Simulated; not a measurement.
# Al8Sb8H2O: geometry relaxation (part 3 of 3)

The same run, continued: Al8Sb8H2O (slab, 19 atoms in the cell); DFT PBE+D3(BJ), scalar-relativistic, plane waves, PAW, no spin polarisation; cutoff 420 eV, 2×3×1 k-mesh, Gaussian smearing of 0.05 eV. The structure derives from an entry of the Crystallography Open Database. The input holds or restrains some coordinates. It belongs to a series of runs on one base structure; here: 1 H2O a cell, upright, over a top Sb site.

**Trajectory as extended XYZ, continued**
```
19
Lattice="8.6961 0.0000 0.0000 0.0000 6.1491 0.0000 0.0000 0.0000 26.0882" Properties=species:S:1:pos:R:3:forces:R:3 step=6 energy=-56776.53247
Al    4.3481    4.6118    8.0000    0.0001  -0.7588   1.0928
Al    0.0000    4.6118    8.0000   -0.0007  -0.7519   1.0797
Sb    2.1740    3.0746    8.0000   -0.0045   0.1424  -1.1183
Sb    6.5221    3.0746    8.0000    0.0040   0.1421  -1.1218
Al    6.5221    1.5373   10.1740   -0.0210   0.3001   0.1837
Al    2.1740    1.5373   10.1740    0.0200   0.3050   0.1907
Sb    4.3481    0.0000   10.1740   -0.0031   0.3175  -0.1779
Sb    0.0000    0.0000   10.1740    0.0015   0.3099  -0.1798
Al   -0.0016    4.6253   12.4353    0.0018   0.0033   0.0060
Al    4.3438    4.6747   12.4688   -0.0029  -0.0033   0.0074
Sb    6.5049    3.1230   12.3292    0.0040  -0.0039   0.0151
Sb    2.1854    3.1169   12.3359   -0.0003   0.0038   0.0032
Al    2.1905    1.1037   14.0167    0.0015   0.0023  -0.0041
Al    6.5039    1.1092   14.0078    0.0028  -0.0028   0.0060
Sb   -0.0034   -0.1843   14.7391    0.0015  -0.0027   0.0085
Sb    4.3503   -0.1955   14.8241   -0.0036  -0.0051  -0.0048
O    -0.1483    0.4593   18.3361    0.0017  -0.0018   0.0394
H    -0.1257   -0.0310   17.4940    0.0036  -0.0143   0.0011
H    -0.0575   -0.2315   19.0119   -0.0064   0.0180  -0.0272
19
Lattice="8.6961 0.0000 0.0000 0.0000 6.1491 0.0000 0.0000 0.0000 26.0882" Properties=species:S:1:pos:R:3:forces:R:3 step=7 energy=-56776.53305
Al    4.3481    4.6118    8.0000    0.0001  -0.7580   1.0929
Al    0.0000    4.6118    8.0000   -0.0003  -0.7534   1.0815
Sb    2.1740    3.0746    8.0000   -0.0038   0.1416  -1.1184
Sb    6.5221    3.0746    8.0000    0.0037   0.1415  -1.1187
Al    6.5221    1.5373   10.1740   -0.0174   0.3073   0.1955
Al    2.1740    1.5373   10.1740    0.0175   0.3078   0.1974
Sb    4.3481    0.0000   10.1740    0.0002   0.3102  -0.1715
Sb    0.0000    0.0000   10.1740   -0.0002   0.3010  -0.1649
Al   -0.0010    4.6263   12.4403    0.0018   0.0091   0.0150
Al    4.3474    4.6706   12.4684    0.0001  -0.0061   0.0069
Sb    6.5088    3.1161   12.3374    0.0007   0.0036  -0.0040
Sb    2.1860    3.1166   12.3373   -0.0016  -0.0027  -0.0020
Al    2.1917    1.1018   14.0175   -0.0025  -0.0015   0.0009
Al    6.5081    1.1006   14.0152    0.0041  -0.0036   0.0114
Sb    0.0020   -0.1894   14.7534   -0.0005   0.0007  -0.0148
Sb    4.3499   -0.2016   14.8245    0.0001   0.0013  -0.0086
O    -0.1621    0.4673   18.3742    0.0091  -0.0518   0.0089
H    -0.1131   -0.0344   17.5392   -0.0029   0.0183   0.0150
H    -0.0744   -0.2157   19.0587   -0.0084   0.0346  -0.0226
19
Lattice="8.6961 0.0000 0.0000 0.0000 6.1491 0.0000 0.0000 0.0000 26.0882" Properties=species:S:1:pos:R:3:forces:R:3 step=8 energy=-56776.53292
Al    4.3481    4.6118    8.0000   -0.0007  -0.7563   1.0918
Al    0.0000    4.6118    8.0000    0.0008  -0.7526   1.0816
Sb    2.1740    3.0746    8.0000   -0.0031   0.1419  -1.1187
Sb    6.5221    3.0746    8.0000    0.0033   0.1419  -1.1171
Al    6.5221    1.5373   10.1740   -0.0145   0.3052   0.1940
Al    2.1740    1.5373   10.1740    0.0152   0.3047   0.1902
Sb    4.3481    0.0000   10.1740    0.0006   0.3083  -0.1635
Sb    0.0000    0.0000   10.1740    0.0006   0.3009  -0.1617
Al    0.0000    4.6320   12.4453   -0.0031   0.0006  -0.0095
Al    4.3490    4.6672   12.4688    0.0009   0.0043  -0.0111
Sb    6.5123    3.1177   12.3363   -0.0020   0.0015   0.0047
Sb    2.1846    3.1184   12.3352    0.0043   0.0051   0.0069
Al    2.1959    1.1052   14.0159   -0.0047   0.0018   0.0018
Al    6.5089    1.1085   14.0227    0.0040  -0.0013  -0.0161
Sb    0.0044   -0.1806   14.7520    0.0007  -0.0073   0.0226
Sb    4.3521   -0.2008   14.8210   -0.0035   0.0007   0.0095
O    -0.1216    0.4682   18.3901   -0.0079   0.0234  -0.0083
H    -0.1279   -0.0395   17.5586    0.0092  -0.0060  -0.0122
H    -0.1237   -0.2135   19.0794   -0.0001  -0.0167   0.0151
19
Lattice="8.6961 0.0000 0.0000 0.0000 6.1491 0.0000 0.0000 0.0000 26.0882" Properties=species:S:1:pos:R:3:forces:R:3 step=9 energy=-56776.53200 accepted=F
Al    4.3481    4.6118    8.0000    0.0004  -0.7572   1.0922
Al    0.0000    4.6118    8.0000   -0.0003  -0.7529   1.0814
Sb    2.1740    3.0746    8.0000   -0.0033   0.1421  -1.1171
Sb    6.5221    3.0746    8.0000    0.0035   0.1418  -1.1191
Al    6.5221    1.5373   10.1740   -0.0155   0.3059   0.1931
Al    2.1740    1.5373   10.1740    0.0162   0.3050   0.1929
Sb    4.3481    0.0000   10.1740   -0.0004   0.3082  -0.1635
Sb    0.0000    0.0000   10.1740    0.0015   0.2998  -0.1611
Al    0.0019    4.6304   12.4444   -0.0032   0.0021  -0.0016
Al    4.3470    4.6685   12.4695    0.0043  -0.0017  -0.0093
Sb    6.5118    3.1186   12.3352   -0.0041   0.0046   0.0058
Sb    2.1854    3.1158   12.3373    0.0038   0.0024   0.0042
Al    2.1959    1.1050   14.0224   -0.0087  -0.0020  -0.0099
Al    6.5073    1.1047   14.0156    0.0071  -0.0002   0.0050
Sb    0.0025   -0.1825   14.7529    0.0025  -0.0042   0.0073
Sb    4.3525   -0.2030   14.8240   -0.0004   0.0050   0.0023
O    -0.1780    0.4712   18.3784    0.0435  -0.2856   0.0149
H    -0.1063   -0.0389   17.5469   -0.0195   0.1138   0.0850
H    -0.0889   -0.2147   19.0651   -0.0274   0.1731  -0.1026
19
Lattice="8.6961 0.0000 0.0000 0.0000 6.1491 0.0000 0.0000 0.0000 26.0882" Properties=species:S:1:pos:R:3:forces:R:3 step=10 energy=-56776.53323
Al    4.3481    4.6118    8.0000   -0.0001  -0.7569   1.0918
Al    0.0000    4.6118    8.0000    0.0001  -0.7542   1.0821
Sb    2.1740    3.0746    8.0000   -0.0031   0.1418  -1.1189
Sb    6.5221    3.0746    8.0000    0.0032   0.1419  -1.1176
Al    6.5221    1.5373   10.1740   -0.0142   0.3093   0.1983
Al    2.1740    1.5373   10.1740    0.0147   0.3093   0.1983
Sb    4.3481    0.0000   10.1740    0.0012   0.3091  -0.1694
Sb    0.0000    0.0000   10.1740   -0.0005   0.3004  -0.1588
Al   -0.0011    4.6306   12.4446    0.0029   0.0015   0.0012
Al    4.3492    4.6682   12.4677   -0.0021  -0.0011   0.0062
Sb    6.5114    3.1158   12.3386    0.0022  -0.0002  -0.0037
Sb    2.1850    3.1183   12.3367   -0.0021  -0.0018  -0.0012
Al    2.1912    1.1032   14.0161    0.0027   0.0008   0.0025
Al    6.5111    1.1024   14.0205   -0.0031  -0.0001   0.0003
Sb    0.0040   -0.1880   14.7584   -0.0009   0.0010  -0.0077
Sb    4.3501   -0.2001   14.8213    0.0008  -0.0015  -0.0030
O    -0.1465    0.4714   18.3847   -0.0029   0.0591  -0.0542
H    -0.1025   -0.0314   17.5511    0.0011  -0.0013  -0.0075
H    -0.1233   -0.2125   19.0698   -0.0001  -0.0569   0.0612
19
Lattice="8.6961 0.0000 0.0000 0.0000 6.1491 0.0000 0.0000 0.0000 26.0882" Properties=species:S:1:pos:R:3:forces:R:3 step=11 energy=-56776.53337
Al    4.3481    4.6118    8.0000    0.0000  -0.7568   1.0920
Al    0.0000    4.6118    8.0000    0.0001  -0.7539   1.0818
Sb    2.1740    3.0746    8.0000   -0.0031   0.1418  -1.1185
Sb    6.5221    3.0746    8.0000    0.0034   0.1418  -1.1180
Al    6.5221    1.5373   10.1740   -0.0145   0.3081   0.1968
Al    2.1740    1.5373   10.1740    0.0153   0.3079   0.1962
Sb    4.3481    0.0000   10.1740    0.0008   0.3084  -0.1672
Sb    0.0000    0.0000   10.1740    0.0003   0.3013  -0.1611
Al    0.0004    4.6309   12.4442    0.0001   0.0003   0.0000
Al    4.3491    4.6679   12.4682    0.0000  -0.0002   0.0003
Sb    6.5123    3.1168   12.3375   -0.0006   0.0005  -0.0007
Sb    2.1854    3.1176   12.3367    0.0006  -0.0001  -0.0002
Al    2.1928    1.1034   14.0169    0.0002   0.0003   0.0003
Al    6.5103    1.1035   14.0191   -0.0001   0.0000   0.0001
Sb    0.0039   -0.1863   14.7559   -0.0003  -0.0006  -0.0010
Sb    4.3510   -0.2008   14.8215    0.0000   0.0004  -0.0003
O    -0.1541    0.4763   18.3805   -0.0006   0.0004  -0.0009
H    -0.1024   -0.0272   17.5475    0.0001   0.0002   0.0014
H    -0.1420   -0.2086   19.0673   -0.0017   0.0002  -0.0008
```

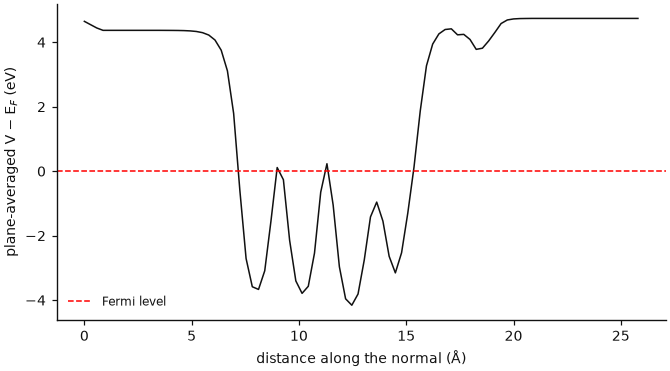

Plane average of the electrostatic potential energy of an electron across the cell, from the Fermi level. The vacuum level lies 4.74 eV above the Fermi level on the upper side and 4.37 eV on the lower.

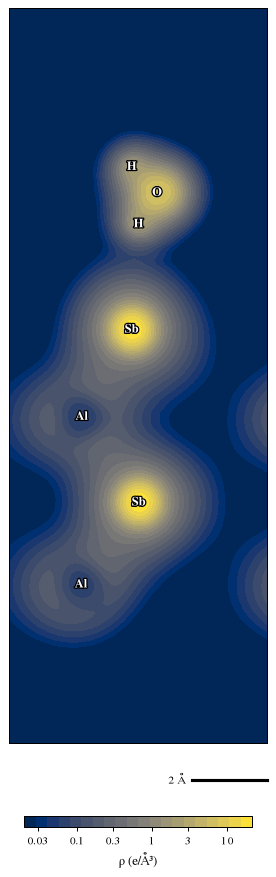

Valence electron density on the (100) plane of the calculation cell, a cut from vacuum to vacuum. Atoms in the plane: Al, Sb, O and H. O–H (0.97 Å): ρ is about 3.7 e/Å³ halfway. Al–Sb (2.66 Å): ρ is about 0.4 e/Å³ halfway. Al–Sb (2.73 Å): ρ is about 0.36 e/Å³ halfway. The density dies away to nearly zero in the vacuum. The fields are those of the smooth PAW valence density.

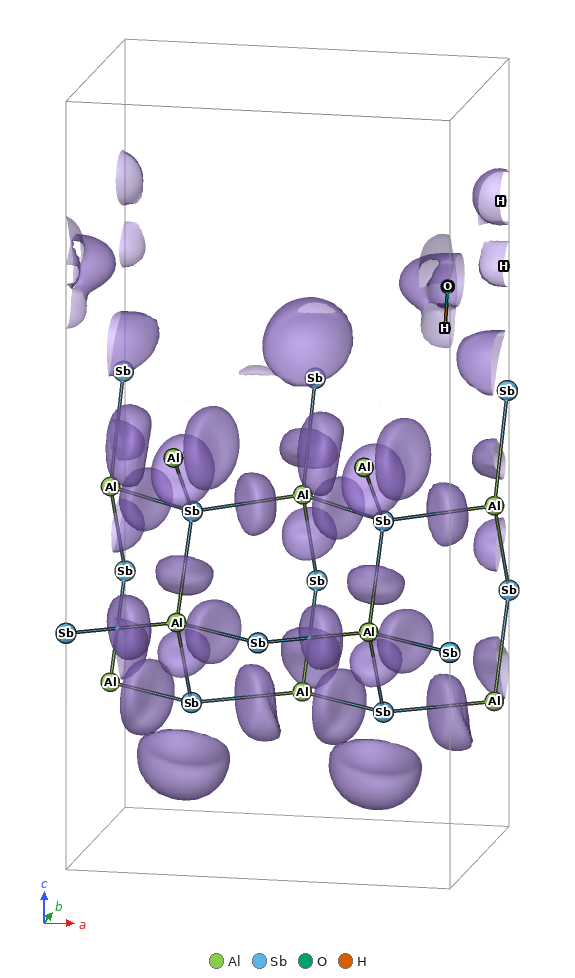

Isosurface of the ELF at 0.75 (purple), seen slightly off an axis. Only the valence region is drawn (cores and ρ < 0.01 e/Å³ removed). Sticks mark near contacts. Counts are for one cell; the picture repeats the cell along the surface. Al–Sb (2.62 Å): the ELF is about 0.80 at the midpoint.

The run was set up as follows.

**Input**
```yaml
crystal:
  lattice:
    - [8.6961437644, 0.0, 0.0]
    - [0.0, 6.149102226, 0.0]
    - [0.0, 0.0, 26.0882078233]
  atoms:
    - { symbol: Al, position: [0.5, 0.75, 0.3066519576] }
    - { symbol: Al, position: [0.0, 0.75, 0.3066519576] }
    - { symbol: Sb, position: [0.25, 0.5, 0.3066519576] }
    - { symbol: Sb, position: [0.75, 0.5, 0.3066519576] }
    - { symbol: Al, position: [0.75, 0.25, 0.3899860048] }
    - { symbol: Al, position: [0.25, 0.25, 0.3899860048] }
    - { symbol: Sb, position: [0.5, 0.0, 0.3899860048] }
    - { symbol: Sb, position: [0.0, 0.0, 0.3899860048] }
    - { symbol: Al, position: [0.0, 0.7578550964, 0.4776492489] }
    - { symbol: Al, position: [0.5, 0.7578550964, 0.4776492489] }
    - { symbol: Sb, position: [0.75, 0.5085131296, 0.4727918636] }
    - { symbol: Sb, position: [0.25, 0.5085131296, 0.4727918636] }
    - { symbol: Al, position: [0.25, 0.1792697763, 0.5368126693] }
    - { symbol: Al, position: [0.75, 0.1792697763, 0.5368126693] }
    - { symbol: Sb, position: [0.0, -0.0306283105, 0.5673393047] }
    - { symbol: Sb, position: [0.5, -0.0306283105, 0.5673393047] }
    - { symbol: O, position: [-0.0300154939, 0.0583411045, 0.6835987282] }
    - { symbol: H, position: [0.0, -0.0306283105, 0.6535851678] }
    - { symbol: H, position: [0.0, -0.0306283105, 0.7136161217] }
basis:
  ecutwfc: 420
kpoints:
  mp_grid: { grid: [2, 3, 1] }
hamiltonian:
  xc: pbe
  dispersion: d3bj
scf:
  occupations: { method: gaussian, width: 0.05 }
output:
  forces: true
  eigenvalues: true
  write_density: true
  write_potential: true
  elf: true
  volumetric_format: npy
relax:
  adjacent_minimum: "off"
  f_tol: 0.04
  max_steps: 100
  constraints: [{ sites: [0, 1, 2, 3, 4, 5, 6, 7] }]
efield:
  axis: 3
  dipole_correction: true
  ramp_width: 0.04
```

Launch command:
```bash
dft run input.yaml --threads 4 --pin off --max-ram 10240MiB --backend cpu --events-out ev --progress --plain --runs-dir out
```

**Results in brief**

```tsv
quantity	value
outcome	converged under the restraints of the input
electrons treated	152
free energy	−56776.5334 eV
work function, top face	4.74 eV
work function, bottom face	4.37 eV
Fermi energy	−0.834 eV
gap on the k-point mesh	0.65 eV
final volume	1395.03 Å³
work function (upper face)	4.74 eV
largest force (length of the vector) at the end, held atoms and coordinates included	1.329 eV/Å
hardware	4 threads of Arm Neoverse V2, 24 GiB of memory available, shared host
wall time	3.1 min (CPU time 9.7 min)
peak memory	2.3 GiB
```

The program warns: the exchange-correlation potential is rough where the density is thin.
